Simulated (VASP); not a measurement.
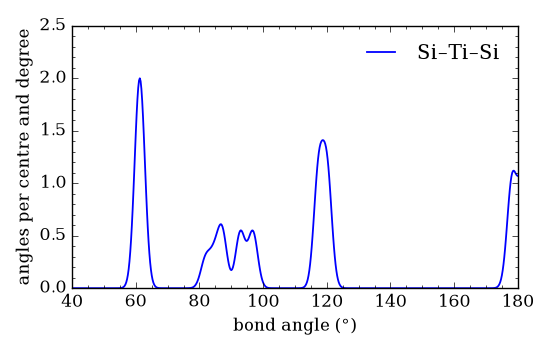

Bond-angle distributions computed from the structure of TiSi; each angle is a Gaussian of σ = 1.5°. Bonds counted: Si–Ti up to 3.31 Å. It is based on a cell listed in the Materials Project, as set up for an electronic-structure calculation.

> Give the groups of angles for each curve.

Si–Ti–Si: 61–62° (8 per centre); 82–87° (4 per centre); 93–97° (4 per centre); 117–120° (8 per centre); 178–179° (4 per centre)

The structure has space group Amm2 (No. 38); other forms of this composition would give other results.

Time and hardware: the PBE single point behind this (2 atoms in its input) took 20 s of wall time on one MPI rank of Intel Xeon 6975P-C (Granite Rapids). The host was shared with other jobs, which can slow a run.
